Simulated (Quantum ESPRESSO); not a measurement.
## A series of single points on WC

System: WC (P-6m2, 2 atoms in the cell).
Method: Kohn-Sham DFT of a periodic cell, AM05, spin-orbit coupling, PseudoDojo 0.4 FR PBE standard, no spin polarisation (Quantum ESPRESSO 7.5).

The 7 runs differ only in the geometry, by an even scaling of the cell at fixed fractional positions. The structure derives from an entry of the Crystallography Open Database.

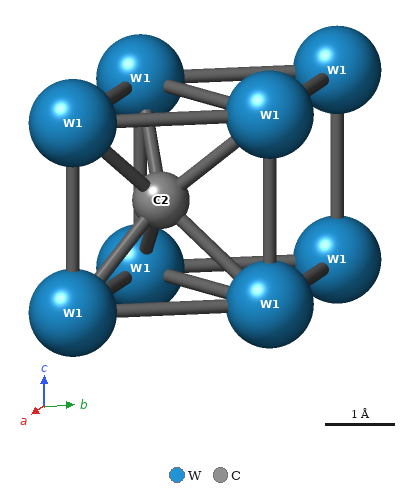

Figure 1. The structure of run 4 (ball-and-stick view of the cell of the calculation, seen slightly off an axis; atoms are numbered from 1 in the order of the input).

**Input of run 4**
```
&CONTROL
  calculation = 'scf'
  prefix = 'pwscf'
  outdir = './tmp'
  pseudo_dir = './pseudo'
  tprnfor = .true.
  tstress = .true.
  disk_io = 'nowf'
/
&SYSTEM
  ibrav = 0
  nat = 2
  ntyp = 2
  ecutwfc = 82
  nbnd = 30
  input_dft = 'XC-000I-000I-120L-135L-000I-000I'
  occupations = 'smearing'
  smearing = 'fd'
  degauss = 0.00367493
  noncolin = .true.
  lspinorb = .true.
/
&ELECTRONS
  conv_thr = 4d-10
  electron_maxstep = 120
  mixing_beta = 0.5
/
ATOMIC_SPECIES
W    183.8400 W.upf
C     12.0110 C.upf
CELL_PARAMETERS angstrom
   2.9065000000    0.0000000000    0.0000000000
  -1.4532500000    2.5171028361    0.0000000000
   0.0000000000    0.0000000000    2.8366000000
ATOMIC_POSITIONS crystal
W      0.0000000000    0.0000000000    0.0000000000
C      0.6666666667    0.3333333333    0.5000000000
K_POINTS automatic
10 10 9 0 0 0
```

Command:
```bash
OMP_NUM_THREADS=1 pw.x -in pw.in > pw.out
```

Run 2 differs from it as follows:
```diff
-   2.9065000000    0.0000000000    0.0000000000
-  -1.4532500000    2.5171028361    0.0000000000
-   0.0000000000    0.0000000000    2.8366000000
+   2.8672181576    0.0000000000    0.0000000000
+  -1.4336090788    2.4830837627    0.0000000000
+   0.0000000000    0.0000000000    2.7982628680
```

**Results, with one run withheld**

| run | volume per atom (Å³) | free energy per atom, from the lowest run given (meV) | pressure (GPa) |
| --- | --- | --- | --- |
| 1 | 9.754 | 34.97 | 23.48 |
| 2 | 9.961 | ? | ? |
| 3 | 10.169 | 0.00 | 3.96 |
| 4 | 10.376 | 0.20 | −4.35 |
| 5 | 10.584 | 10.61 | −11.82 |
| 6 | 10.791 | 30.20 | −18.54 |
| 7 | 10.999 | 58.04 | −24.56 |

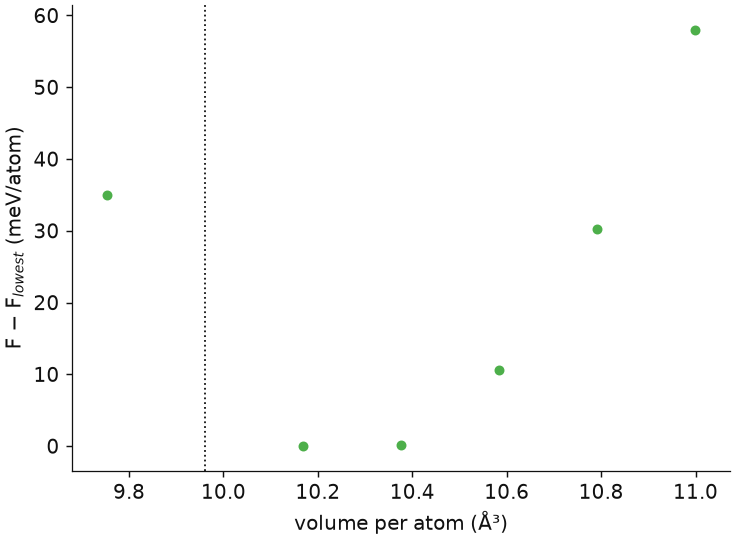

Figure 2. Free energy per atom of the runs given; the dotted line marks run 2.

What should run 2 give?

A cubic polynomial in V^(−2/3) (the Birch–Murnaghan form), fitted to the 6 runs given, misses them by at most 0.03 meV per atom. With x = V^(−2/3) − 0.20945 Å⁻², it reads F = 2.0568 − 2955.2 x + 6.5972e+05 x² + 5.3865e+05 x³ (meV per atom). At run 2 it gives 11.19 meV per atom, and the run itself gives 11.17. The slope of the fit gives a pressure −dF/dV of 13.35 GPa there, and the run prints 13.21 GPa. The two needn't agree exactly: the fit is approximate, and the printed stress carries an error of its own. The fit has its minimum at 10.268 Å³ per atom, where V d²F/dV² gives 412 GPa. Cell shape and fractional positions are held, so this is the stiffness under even scaling; the relaxed bulk modulus wasn't computed.

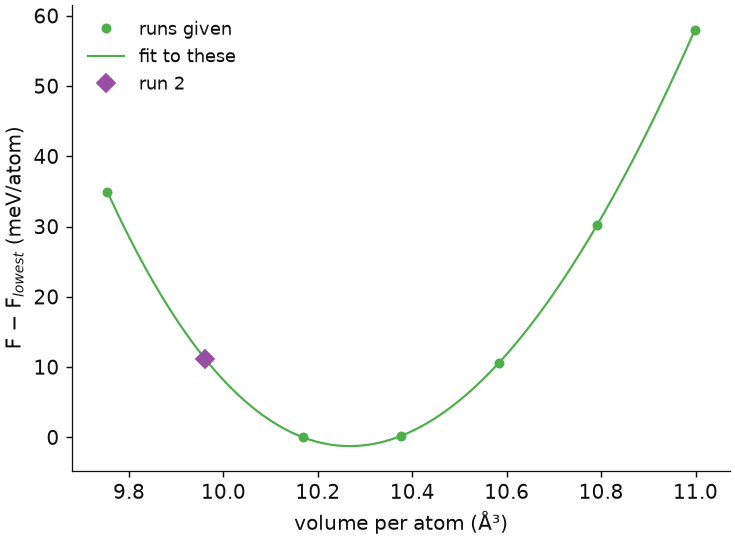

Figure 3. The fit and the withheld run.

**Some lines of the output (run 2)**
```
[...]
     number of k points=    70  Fermi-Dirac smearing, width (Ry)=  0.0037
     total energy              =    -163.49069819 Ry
     total energy              =    -163.61190292 Ry
     total energy              =    -163.64399531 Ry
     total energy              =    -163.64469756 Ry
     total energy              =    -163.64470138 Ry
     total energy              =    -163.64470510 Ry
     total energy              =    -163.64470520 Ry
     total energy              =    -163.64470522 Ry
     the Fermi energy is    21.4484 ev
!    total energy              =    -163.64470522 Ry
     The total energy is F=E-TS. E is the sum of the following terms:
     Computing stress (Cartesian axis) and pressure
          total   stress  (Ry/bohr**3)                   (kbar)     P=      132.10
```

Notes: Also noted for this run: potentials made for another functional. Points of doubt noted for this run: potentials made for another functional.

Run times: 7 timed runs behind this (AM05 single point with spin-orbit coupling; inputs of 2 atoms) took 74 s to 1.7 min of wall time each (median 76 s), on one thread of Arm Neoverse V2. The hosts were shared with other jobs, which can slow a run.
